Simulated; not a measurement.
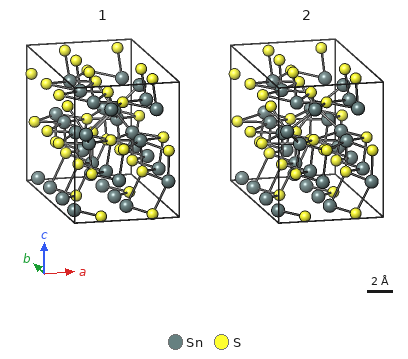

Two geometries of a defect cell of composition Sn$_{17}$S$_{16}$ (cell charge +2), drawn at one scale. One is the start of a relaxation, the other its converged end. A ball-and-stick model of the conventional cell (2 times the calculation's cell) (origin shifted), seen from a free direction. Lengths and directions refer to the drawn axes.

Method: DFT PBE, scalar-relativistic, plane waves, PAW. (plane-wave cutoff 420 eV; k-point mesh 2 × 2 × 2; occupations gaussian; smearing width 0.01 eV; no spin polarisation; atoms relaxed in a fixed cell; force threshold 0.025 eV/Å; at most 45 steps)

> Which one is relaxed?

Structure 2 is the relaxed one. Case: Sn interstitial, charge +2, atoms relaxed at the host's cell. After 12 accepted moves (15 points after the start) the energy has fallen by 0.205 eV per cell of the calculation. Largest force component: 0.34 eV/Å at the start, 0.021 eV/Å at the end. The line search rejected the trial steps at points 5, 11, 13 of the run, counted from 0. The largest moves, 0.63 Å, are those of Sn atoms. Largest moves by element: Sn 0.63 Å, S 0.12 Å. The lattice vectors keep their values. Among the contacts that change: S–Sn 3.434 → 2.769 Å, S–Sn 2.658 → 3.301 Å, S–Sn 3.277 → 2.899 Å, S–Sn 2.706 → 3.018 Å. New near contacts form, among them: S–Sn (3.43 → 2.77 Å). Among the angles between lasting bonds that change: Sn–Sn–Sn 114.6° → 86.3°, S–Sn–Sn 138.0° → 153.3°, Sn–Sn–S 179.6° → 166.0°. The run took 6.9 min on 4 threads of Arm Neoverse V1, on a shared host, peak memory 3.5 GiB.

Limits of the set-up: the cell is charged, on a uniform background, and energies carry no finite-size correction.
